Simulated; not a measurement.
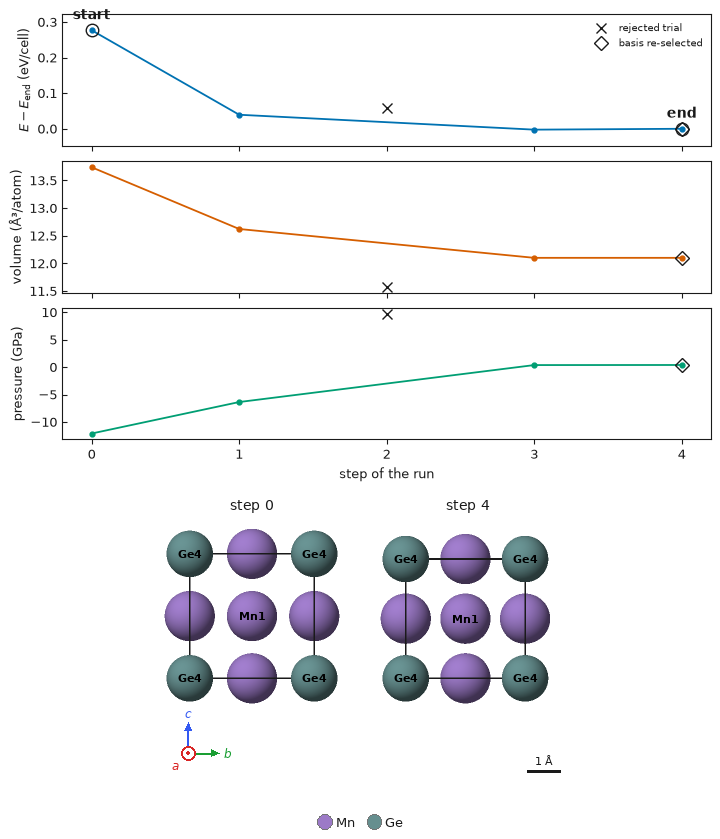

First and last geometry of a relaxation of a crystal of Mn$_{3}$Ge (set up in Pm-3m) (coarse preliminary run), with the history of the run. The picture is a spheres-only view of the cell of the calculation, seen along the a axis.

The calculation used an electronic-structure code, DFT PBE, scalar-relativistic, plane waves, PAW. Set-up: plane-wave cutoff 420 eV; k-point mesh 6 × 6 × 6; occupations gaussian; smearing width 0.1 eV; collinear spin; cell and atoms relaxed; force threshold 0.05 eV/Å; at most 80 steps.

**What do the curves and the structures tell?**

It converged. No atom moves by more than 0.005 Å relative to the cell. The drawn cell changes as follows: a = b = c 3.802 → 3.644 Å (−4.1 %); the volume changes by −11.9 %. Among the contacts that change: Mn–Mn 2.688 → 2.577 Å, Ge–Mn 2.688 → 2.577 Å. The space group stays Pm-3m (No. 221). The energy falls by 0.277 eV per cell of the calculation in 2 accepted moves (4 points after the start). All forces vanish by symmetry, so only the cell relaxes. The pressure goes from −12.10 to 0.40 GPa. The line search rejected the trial step at point 2 of the run. At 1 point the geometry stayed and the basis and grid were re-selected for the new cell (energy shift of 2.5 meV per cell of the calculation at most each time). The run may lie on a higher electronic state than the lowest, so the end point isn't shown to be the ground-state structure. The run took about 50 core-seconds on a shared host.
